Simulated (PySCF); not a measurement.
## Converge calculation of ZnSe

System: ZnSe (F-43m, 2 atoms in the cell).
Method: Kohn-Sham DFT of a periodic cell in Gaussian orbitals, LDA, DZVP-MOLOPT-SR/GTH-PBE, no spin polarisation (PySCF 2.14.0).

The structure derives from an entry of the Crystallography Open Database. It belongs to a series of runs on one base structure; here: scf threshold = 0.01.

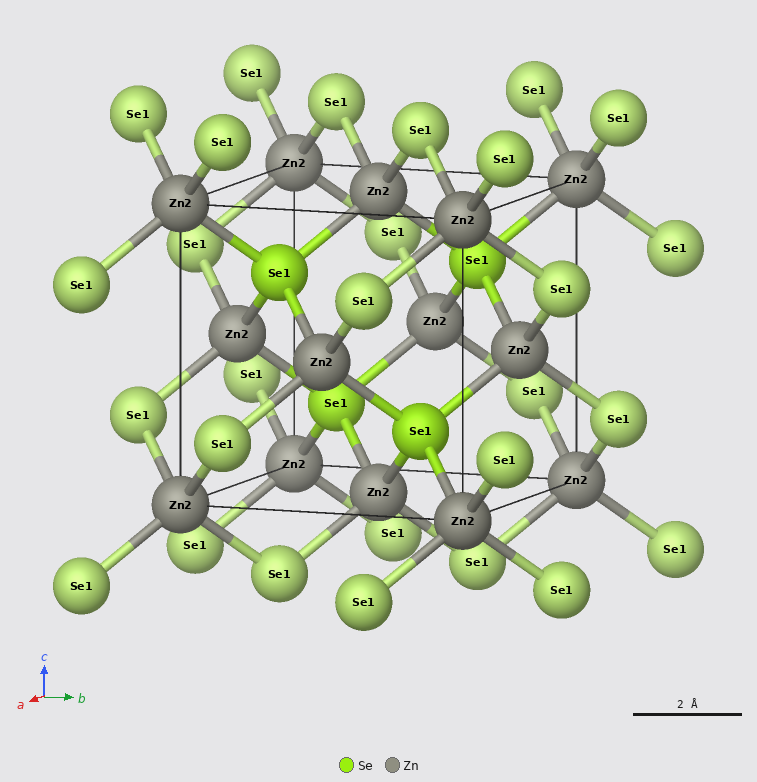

Figure 1. The input geometry (ball-and-stick view of the cell 4 times as large as that of the calculation, set on its symmetry axes, seen slightly off an axis; neighbours outside the cell are drawn fainter; atoms are numbered from 1 in the order of the input). An atom can appear more than once, as a periodic image.

### Key numbers

```csv
quantity,value
outcome,converged
space group (tolerance 0.01 Å),F-43m (216)
electrons treated,18
free energy,−1897.0298 eV
total energy,−1897.0297 eV
Fermi energy,6.289 eV
gap on the k-point mesh,0.81 eV
hardware,"2 threads of Intel Xeon @ 2.50GHz (Skylake/Cascade Lake), 189 GiB of memory available, shared host"
wall time,5.5 min (CPU time 11 min)
peak memory,0.42 GiB
```

### Notes

Settings noted for this run: scf threshold = 0.01. The settings depart from the standard set-up of this series, which can bear on the numbers. Points of doubt noted for this run: coarse mesh. The mesh needn't hold the band edges, so the true gap of this method can differ.

### Input
```python
import json
import numpy as np
from pyscf.pbc import gto, scf, dft, df

cell = gto.Cell()
cell.basis = {'Se': 'DZVP-MOLOPT-SR-GTH-q6', 'Zn': 'DZVP-MOLOPT-SR-GTH-q12'}
cell.pseudo = {'Se': 'GTH-PBE-q6', 'Zn': 'GTH-PBE-q12'}
cell.fromfile('POSCAR', format='poscar')
cell.ke_cutoff = 192  # hartree
cell.exp_to_discard = 0.02
cell.precision = 1e-08
cell.space_group_symmetry = True
cell.symmorphic = False
cell.max_memory = 2940  # MB
cell.verbose = 4
cell.build()

res = {}
kpts = cell.make_kpts([2, 2, 2], space_group_symmetry=True, time_reversal_symmetry=True)
cell.space_group_symmetry = False  # the mesh holds the operations; no search on the supercells of the integral code
mf = dft.KRKS(cell, kpts, xc='LDA_X,LDA_C_PW')
mf = mf.multigrid_numint()
mf = mf.smearing(sigma=0.00183747, method='fermi')  # hartree
mf.conv_tol = 0.01
mf.max_cycle = 60

mf.kernel()
res.update(converged=bool(mf.converged), e_tot=mf.e_tot, nelec=cell.nelectron, nao=cell.nao, mesh=list(map(int, cell.mesh)), a=cell.lattice_vectors().tolist(), coords=cell.atom_coords().tolist(),
           mo_energy=[np.real(x).tolist() for x in mf.mo_energy], mo_occ=[np.real(x).tolist() for x in mf.mo_occ])
res.update(e_free=mf.e_free, e_zero=mf.e_zero)
res.update(kpts=kpts.kpts_scaled_ibz.tolist(), weights=kpts.weights_ibz.tolist())
res['parts'] = {k: float(np.real(v)) for k, v in mf.scf_summary.items() if np.isscalar(v)}
json.dump(res, open('results.json', 'w'))
if not mf.converged:
    raise SystemExit('SCF not converged')

print('levels (eV)')
for i, kp in enumerate(res['kpts'][:40]):
    print('k %7.4f %7.4f %7.4f  ' % tuple(kp), ' '.join('%.3f' % (x * 27.211386) for x in res['mo_energy'][i][:14]))

mf = mf.to_khf()  # unfold to the whole mesh
kpts = mf.kpts
# Mulliken populations
dm, s = np.asarray(mf.make_rdm1()), np.asarray(mf.get_ovlp())
sites = cell.aoslice_by_atom()[:, 2:]
tot = np.einsum('kij,kji->i', dm, s).real / len(kpts)
res['mulliken'] = [cell.atom_charge(i) - tot[a0:a1].sum() for i, (a0, a1) in enumerate(sites)]
print('Mulliken charges', np.round(res['mulliken'], 5))
res['meta_lowdin'] = mf.mulliken_meta()[1].tolist()
res['done'] = True
json.dump(res, open('results.json', 'w'))
```

### File POSCAR
```
ZnSe
1.0
    0.0000000000      2.8338000000      2.8338000000
    2.8338000000      0.0000000000      2.8338000000
    2.8338000000      2.8338000000      0.0000000000
Se Zn
1 1
Direct
    0.7500000000      0.7500000000      0.7500000000
    0.0000000000      0.0000000000      0.0000000000
```

Run as:
```bash
OMP_NUM_THREADS=2 python -u run.py > log
```

### Output
```
Discarded 0 diffused primitive functions, 0 contracted functions
time reversal: True
k-points in IBZ                         weights
  0:  0.000000,  0.000000,  0.000000    1/8
  1:  0.500000,  0.500000,  0.000000    3/8
  2:  0.500000,  0.500000,  0.500000    4/8

******** <class 'pyscf.pbc.scf.smearing.SmearingKsymAdaptedKRKS'> ********
method = SmearingKsymAdaptedKRKS
initial guess = minao
damping factor = 0
level_shift factor = 0
DIIS = <class 'pyscf.scf.diis.CDIIS'>
diis_start_cycle = 1
diis_space = 8
diis_damp = 0
SCF conv_tol = 0.01
SCF conv_tol_grad = None
SCF max_cycles = 60
direct_scf = True
direct_scf_tol = 1e-13

******** PBC SCF flags ********
N kpts (BZ) = 8
N kpts (IBZ) = 3
Exchange divergence treatment (exxdiv) = ewald
    madelung (= occupied orbital energy shift) = 0.21404161592494453
    Total energy shift due to Ewald probe charge = -1/2 * Nelec*madelung = -1.92637454332
DF object = <pyscf.pbc.df.fft.FFTDF object>
XC functionals = LDA_X,LDA_C_PW
small_rho_cutoff = 0
Uniform grid, mesh = [49 49 49]
Set gradient conv threshold to 0.1
nelec by numeric integration = 18.000581388493067
init E= -69.7890625441308
    sigma = 0.00183747  Optimized mu = 0.238627412877  entropy = 0.00244729221943
nelec by numeric integration = 18.000000000003766
    Total E(T) = -69.6508616437891  Free energy = -69.6508661406152  E0 = -69.6508638922021
cycle= 1 E= -69.6508616437891  delta_E= 0.138  |g|= 0.707  |ddm|= 4.35
    sigma = 0.00183747  Optimized mu = 0.231530562482  entropy = 0.108982439658
nelec by numeric integration = 18.000000000026375
    Total E(T) = -69.5926200606202  Free energy = -69.5928203125836  E0 = -69.5927201866019
cycle= 2 E= -69.5926200606202  delta_E= 0.0582  |g|= 0.852  |ddm|= 2.86
    sigma = 0.00183747  Optimized mu = 0.229884147995  entropy = 0.00205713607176
nelec by numeric integration = 18.000000000011177
    Total E(T) = -69.7144332007095  Free energy = -69.7144369806353  E0 = -69.7144350906724
cycle= 3 E= -69.7144332007095  delta_E= -0.122  |g|= 0.0286  |ddm|= 1.96
    sigma = 0.00183747  Optimized mu = 0.233135918218  entropy = 0.00400001013452
nelec by numeric integration = 18.00000000001128
    Total E(T) = -69.7145403564215  Free energy = -69.7145477063201  E0 = -69.7145440313708
cycle= 4 E= -69.7145403564215  delta_E= -0.000107  |g|= 0.0134  |ddm|= 0.117
    sigma = 0.00183747  Optimized mu = 0.231121585395  entropy = 0.0024840931449
nelec by numeric integration = 18.000000000011468
    Total E(T) = -69.7145538924621  Free energy = -69.7145584569087  E0 = -69.7145561746854
Extra cycle  E= -69.7145538924621  delta_E= -1.35e-05  |g|= 0.0117  |ddm|= 0.0784
converged SCF energy = -69.7145538924621
levels (eV)
k  0.0000  0.0000  0.0000   -7.429 -1.132 -1.132 -1.132 -0.788 -0.788 5.859 5.859 5.859 6.665 11.220 11.220 11.220 18.050
k  0.5000  0.5000  0.0000   -6.268 -1.104 -0.888 -0.888 -0.735 -0.592 0.726 3.512 3.512 8.331 9.046 17.028 17.028 17.064
k  0.5000  0.5000  0.5000   -6.565 -1.049 -1.049 -0.767 -0.767 -0.614 0.279 4.917 4.917 7.951 11.895 11.895 14.394 18.409
Mulliken charges [-0.0328  0.0328]
 ** Mulliken pop on meta-lowdin orthogonal AOs **
 ** Mulliken pop  **
pop of  0 Se 4s           1.82957
pop of  0 Se 5s           0.00216
pop of  0 Se 4px          1.73600
pop of  0 Se 4py          1.73600
pop of  0 Se 4pz          1.73600
pop of  0 Se 5px          0.00874
pop of  0 Se 5py          0.00874
pop of  0 Se 5pz          0.00874
pop of  0 Se 4dxy         0.00599
pop of  0 Se 4dyz         0.00599
pop of  0 Se 4dz^2        0.00361
pop of  0 Se 4dxz         0.00599
pop of  0 Se 4dx2-y2      0.00361
pop of  1 Zn 4s           0.75921
pop of  1 Zn 5s           0.00040
pop of  1 Zn 4px          0.02860
pop of  1 Zn 4py          0.02860
pop of  1 Zn 4pz          0.02860
pop of  1 Zn 5px          0.02102
pop of  1 Zn 5py          0.02102
pop of  1 Zn 5pz          0.02102
pop of  1 Zn 3dxy         1.99537
pop of  1 Zn 3dyz         1.99537
pop of  1 Zn 3dz^2        1.99472
pop of  1 Zn 3dxz         1.99537
pop of  1 Zn 3dx2-y2      1.99472
pop of  1 Zn 4dxy         0.00144
pop of  1 Zn 4dyz         0.00144
pop of  1 Zn 4dz^2        0.00075
pop of  1 Zn 4dxz         0.00144
pop of  1 Zn 4dx2-y2      0.00075
pop of  1 Zn 4f-3         0.00247
pop of  1 Zn 4f-2         0.00128
pop of  1 Zn 4f-1         0.00345
pop of  1 Zn 4f+0         0.00100
pop of  1 Zn 4f+1         0.00345
pop of  1 Zn 4f+2         0.00491
pop of  1 Zn 4f+3         0.00247
 ** Mulliken atomic charges  **
charge of    0Se =     -1.09114
charge of    1Zn =      1.09114
```
